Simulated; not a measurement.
System: Sb.

```
Sb
1.0
     8.11340    0.00000    0.00000
     0.00000    8.11340    0.00000
     0.00000    0.00000    4.07780
Sb
8
Direct
  0.65126 0.15126 0.00000
  0.15126 0.65126 0.50000
  0.34874 0.15126 0.50000
  0.84874 0.65126 0.00000
  0.34874 0.84874 0.00000
  0.84874 0.34874 0.50000
  0.15126 0.34874 0.00000
  0.65126 0.84874 0.50000
```

Space group I4/mcm; a cell that goes back to a database of computed crystals (as listed there, or changed since), not necessarily the ambient phase.

Theory: Kohn-Sham DFT of a periodic cell, PBE, built-in PAW.

> Predict the valence pseudo-density and electron localisation function between the atoms.

Sb–Sb (3.19 Å): ρ at the midpoint is about 0.22 e/Å³; the ELF is about 0.45 at the midpoint.

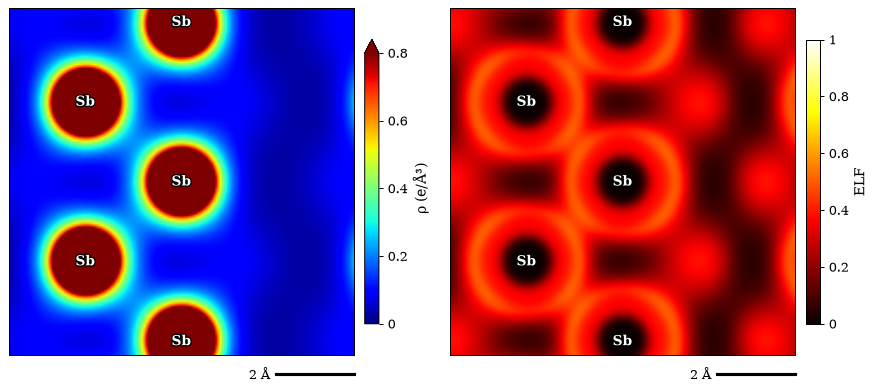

Computed valence pseudo-density and electron localisation function on the (100) plane of the conventional cell, in this order. 

The PBE single point behind this (4 atoms in its input) needed 14 s of wall time on 2 threads of Intel Xeon at 2.5 GHz (Skylake/Cascade Lake), with a peak memory of 0.52 GiB. The host was shared, so the time is rough. The program was a development build.
